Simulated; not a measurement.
## Electronic structure of Fe in real space

```yaml
crystal:
  lattice:
    - [2.83158, 0.00000, 0.00000]
    - [0.00000, 2.83158, 0.00000]
    - [0.00000, 0.00000, 2.83158]
  atoms:
    - { symbol: Fe, position: [0.00000, 0.00000, 0.00000] }
    - { symbol: Fe, position: [0.50000, 0.50000, 0.50000] }
```

Space group Im-3m; spin-polarised.

Level of theory: DFT PBE, scalar-relativistic, plane waves, PAW.

Core electrons are frozen (PAW), and the valence fields are smoothed inside the atomic spheres.

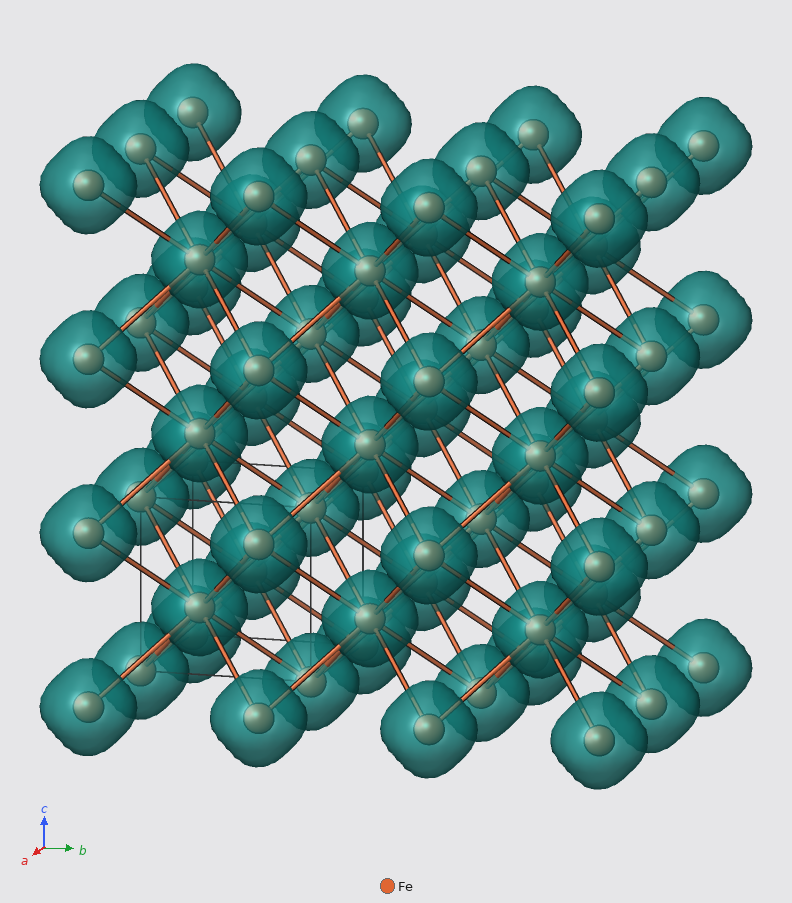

Figure 1. Isosurfaces of the spin density at +0.3 (teal) and −0.3 e/Å³ (pink), seen slightly off an axis. Sticks mark near contacts.

Where is the spin, and how is it ordered?

Answer. The largest spin moments sit on Fe: +2.2 μB (×2) in one cell of 2 atoms: parallel main moments, as the calculation's own cell holds one site of this kind. The cell of the calculation (1 atoms) carries 2.1 μB of net spin moment. Only one sign reaches the isovalue.

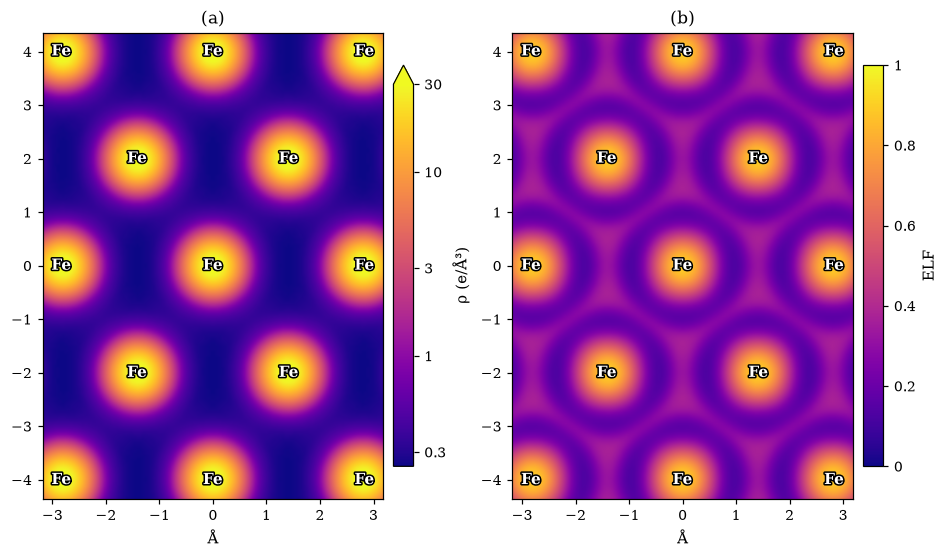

Figure 2. (a) valence charge density (pseudo); (b) ELF on the (11̄0) plane of the conventional cell.

What do the fields say about this system?

Answer.
- The section cuts through Fe sites.
- Fe–Fe (2.45 Å): ρ at the midpoint is about 0.36 e/Å³; the ELF is about 0.25 at the midpoint: no localised pair shows between them.
- Between the atoms the lowest density in this plane is 0.25 e/Å³.
- The features right at Fe lie inside the PAW spheres, where the map follows smoothed inner orbitals and isn't to be read closely.

Does the calculation give a band gap?

Answer. It is gapless in this calculation (a metal or semimetal).

Run time: a run of the PBE single point behind this took 22 s of wall time on 2 threads of Intel Xeon at 2.5 GHz (Skylake/Cascade Lake), with a peak memory of 0.33 GiB. Launch command: `dft run input.yaml --threads 2 --pin off --max-ram 5120MiB --backend cpu --events-out ev --progress --plain --runs-dir out`. The host was shared, so the time is rough. The program was a development build.
